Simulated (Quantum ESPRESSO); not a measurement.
**Geometry relaxation, with input and output: WS2 (part 4 of 4)**

Continued. System: WS2 (R3m, 3 atoms in the cell). Method: Kohn-Sham DFT of a periodic cell, PBEsol, GBRV 1.5 PBEsol, no spin polarisation (Quantum ESPRESSO 7.5); cutoff 761.92 eV, 6×6×6 k-mesh, fermi-dirac of 0.05 eV. The structure derives from an entry of the Crystallography Open Database.

Geometry of the input (Å; fractional positions):
```
1.5790  0.9116  6.1633
-1.5790  0.9116  6.1633
0.0000  -1.8233  6.1633
W  0.0000  0.0000  0.0000
S  0.5810  0.5810  0.5810
S  0.7503  0.7503  0.7503
```

## Trajectory as extended XYZ (Å, eV, eV/Å), 4 frames, from step=0 to step=3
```
3
Lattice="1.5790 0.9116 6.1633 -1.5790 0.9116 6.1633 0.0000 -1.8233 6.1633" Properties=species:S:1:pos:R:3:forces:R:3 step=0 energy=-2819.99445
W     0.0000    0.0000    0.0000    0.0000   0.0000  -0.6014
S     0.0000    0.0000   10.7427    0.0000   0.0000   0.3328
S     0.0000    0.0000   13.8730    0.0000   0.0000   0.2686
3
Lattice="1.5790 0.9116 6.1633 -1.5790 0.9116 6.1633 0.0000 -1.8233 6.1633" Properties=species:S:1:pos:R:3:forces:R:3 step=1 energy=-2820.00004
W     0.0000    0.0000   -0.0124    0.0000   0.0000   0.0040
S     0.0000    0.0000   10.7495    0.0000   0.0000   0.0239
S     0.0000    0.0000   13.8786    0.0000   0.0000  -0.0280
3
Lattice="1.5790 0.9116 6.1633 -1.5790 0.9116 6.1633 0.0000 -1.8233 6.1633" Properties=species:S:1:pos:R:3:forces:R:3 step=2 energy=-2820.00006
W     0.0000    0.0000   -0.0123    0.0000   0.0000   0.0016
S     0.0000    0.0000   10.7500    0.0000   0.0000   0.0141
S     0.0000    0.0000   13.8780    0.0000   0.0000  -0.0157
3
Lattice="1.5790 0.9116 6.1633 -1.5790 0.9116 6.1633 0.0000 -1.8233 6.1633" Properties=species:S:1:pos:R:3:forces:R:3 step=3 energy=-2820.00007
W     0.0000    0.0000   -0.0123    0.0000   0.0000   0.0001
S     0.0000    0.0000   10.7506    0.0000   0.0000   0.0025
S     0.0000    0.0000   13.8774    0.0000   0.0000  -0.0026
```

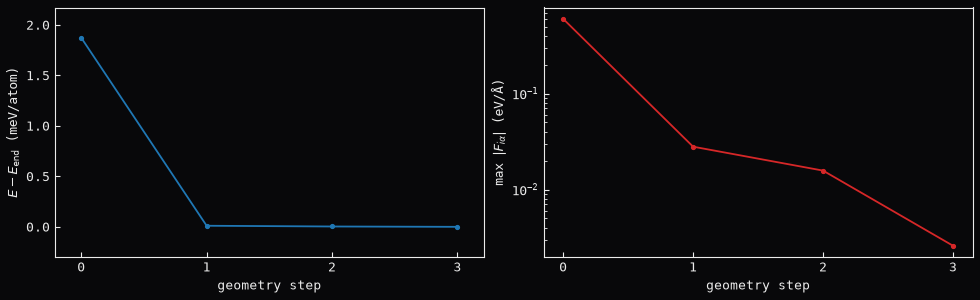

Progress of the relaxation, step by step (steps are counted from 0). W1 moves most: 0.012 Å. By element the largest moves are W 0.012 Å, S 0.008 Å. The lattice vectors keep their values. Among the contacts that change: W1–S2 2.415 → 2.402 Å, W1–S3 2.391 → 2.402 Å. The space group stays R3m (No. 160). Over 3 geometry steps the energy falls by 1.9 meV per atom. The largest force component goes from 0.6 to 0.0026 eV/Å. (Atoms are counted from 1 in the order of the input.)

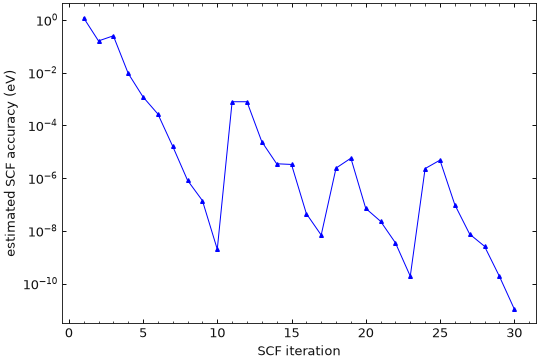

Convergence of the self-consistent field: estimated SCF accuracy against the iteration. The field takes 30 iterations in all.

## Key numbers

| quantity | value |
| --- | --- |
| outcome | converged |
| space group (tolerance 0.01 Å) | R3m (160) |
| electrons treated | 26 |
| free energy | −2820.0001 eV |
| Fermi energy | 12.133 eV |
| gap on the k-point mesh | 0.99 eV |
| pressure | −0.26 GPa |
| final volume | 53.23 Å³ |
| largest force (length of the vector) at the end | 0.003 eV/Å |
| final cell | a = 6.427 Å, b = 6.427 Å, c = 6.427 Å, α = 28.44°, β = 28.44°, γ = 28.44° |
| wall time | 2.3 min (CPU time 4.7 min) |
| peak memory | 0.56 GiB |

Notes on the run: negative rho. Spin–orbit coupling is left out, which matters for W.

Hardware: 2 MPI ranks of AMD EPYC 9R45 (Zen 5). The host was shared with other jobs.
